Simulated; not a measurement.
System: GaAs, space group F-43m (No. 216).

Structure:
```yaml
crystal:
  lattice:
    - [0.00000, 2.87300, 2.87300]
    - [2.87300, 0.00000, 2.87300]
    - [2.87300, 2.87300, 0.00000]
  atoms:
    - { symbol: Ga, position: [0.00000, 0.00000, 0.00000] }
    - { symbol: As, position: [0.25000, 0.25000, 0.25000] }
```

Input of one of the runs behind the figure:
```
crystal:
  lattice:
    - [0.0, 2.8039625437, 2.8039625437]
    - [2.8039625437, 0.0, 2.8039625437]
    - [2.8039625437, 2.8039625437, 0.0]
  atoms:
    - { symbol: Ga, position: [0.0, 0.0, 0.0] }
    - { symbol: As, position: [0.25, 0.25, 0.25] }
basis:
  ecutwfc: 420
kpoints:
  mp_grid: { grid: [10, 10, 10] }
hamiltonian:
  xc: pbe
scf:
  occupations: { method: gaussian, width: 0.01 }
output:
  forces: true
  stress: true
  eigenvalues: true
relax:
  adjacent_minimum: "off"
  f_tol: 0.008
  max_steps: 50
  cell: { stress_tol: 0.08, p_target: 5.0 }
```

Launched with:
```bash
dft run input.yaml --threads 1 --pin off --max-ram 2560MiB --backend cpu --events-out ev --progress --plain --runs-dir out
```

Calculation: volume, enthalpy and cell of a crystal along a series of hydrostatic pressures at zero temperature, keeping its symmetry; changes are against the given cell; the k mesh follows the cell and the gap; plane waves with PAW datasets, Γ-centred k mesh; energies extrapolated to zero smearing. Level: PBE, no spin polarisation.

- wave cutoff: 420 eV
- occupations: Gaussian
- k mesh at zero pressure: 10×10×10
- smearing width at zero pressure: 0.01 eV

The change of b equals the change of a; the change of c equals the change of a.

Predict the volume change, change of a and enthalpy change against applied pressure. The applied pressure takes the values −2, 0, 2, 5, 10, 20, 40 GPa.

The volume change falls from 3.70 % at applied pressure −2 GPa to −27.19 % at 40 GPa. The change of a falls from 1.22 % at applied pressure −2 GPa to −10.03 % at 40 GPa. The enthalpy change rises from −0.30 eV/atom at applied pressure −2 GPa to 4.91 eV/atom at 40 GPa.

```csv
applied pressure (GPa),volume change (%),change of a (%),enthalpy change (eV/atom)
-2,3.70,1.22,-0.30
0,0.00,0.00,0.00
2,-3.05,-1.03,0.29
5,-6.79,-2.32,0.71
10,-11.63,-4.04,1.38
20,-18.52,-6.60,2.64
40,-27.19,-10.03,4.91
```

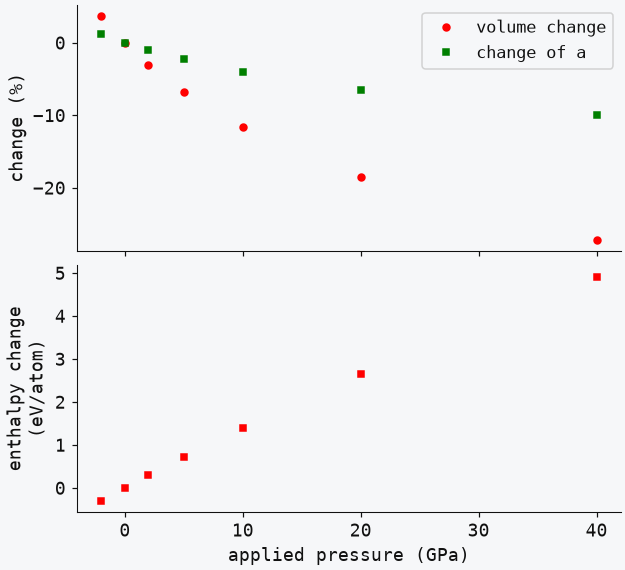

Note: a crossing between the sampled k points may be missed; the gap is small or closes, and spin-orbit coupling could change it; narrow smearing for a metal.

Cost: 6 of the runs behind this (inputs of 2 atoms) took 8.4 to 16 s of wall time each (median 13 s), on one thread of Intel Xeon 6975P-C (Granite Rapids). The hosts were shared with other jobs. The program was a development build.
